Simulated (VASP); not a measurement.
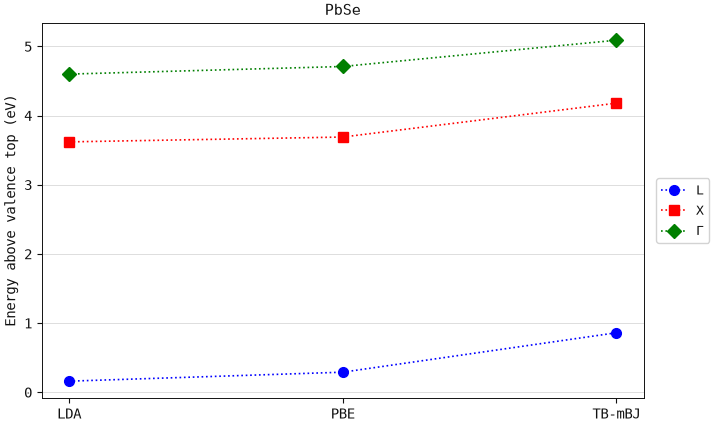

Lowest conduction level at each named k point, counted from the valence-band top at L, by several methods on one cell of rocksalt PbSe, space group Fm-3m (No. 225), 2 atoms in the primitive cell; cubic a = 6.121 Å. All runs are without spin-orbit coupling and carry no moments.

Question: Does TB-mBJ shift these levels rigidly from PBE?

Answer: The shifts are +0.57 eV at L, +0.49 eV at X and +0.38 eV at Γ, and at points that aren't plotted +0.33 eV (K) and +0.39 eV (W): over the named points that both runs hold, a spread of 0.24 eV on a mean of 0.43 eV, so one shift doesn't describe them.

Question: How do the methods rank at L?

Answer: From low to high: LDA 0.16, PBE 0.29, TB-mBJ 0.86 eV.

Question: Do the methods agree on which of these conduction levels is lowest?

Answer: Yes: all put it at L.

```csv
method,program,L (eV),X (eV),Γ (eV)
LDA,VASP,0.16,3.62,4.60
PBE,VASP,0.29,3.69,4.71
TB-mBJ,VASP,0.86,4.18,5.09
```

Settings. LDA: VASP PAW LDA potentials, release 64 (Pb_d, Se), 6×6×6 k mesh, 520 eV cutoff, Gaussian smearing of 0.03 eV (VASP 6.6.1). PBE: VASP PAW PBE potentials, release 64 (Pb_d, Se), 8×8×8 k mesh, 520 eV cutoff, Gaussian smearing of 0.03 eV (VASP 6.6.1). TB-mBJ: VASP PAW PBE potentials, release 64 (Pb_d, Se), 8×8×8 k mesh, 520 eV cutoff, Gaussian smearing of 0.03 eV (VASP).

These are three of the 4 methods that were run on this cell. Spin-orbit coupling is left out, which matters for Pb and Se. TB-mBJ: the PAW data sets were made with another functional. TB-mBJ: this is a model potential built to give gaps, with no total energy.

Wall times with 2 atoms in the input: LDA single point, 2.7 s on 4 MPI ranks of Intel Xeon 6975P-C (Granite Rapids); PBE band structure, 21 s on 2 MPI ranks of Intel Xeon Platinum 8488C (Sapphire Rapids); TB-mBJ band structure, 41 s on 2 MPI ranks of Intel Xeon Platinum 8488C (Sapphire Rapids). Launch command of the longest: `mpirun -np 2 vasp_std > vasp.out`. Each time covers all that its run computed. The hosts were shared, so the times are rough.
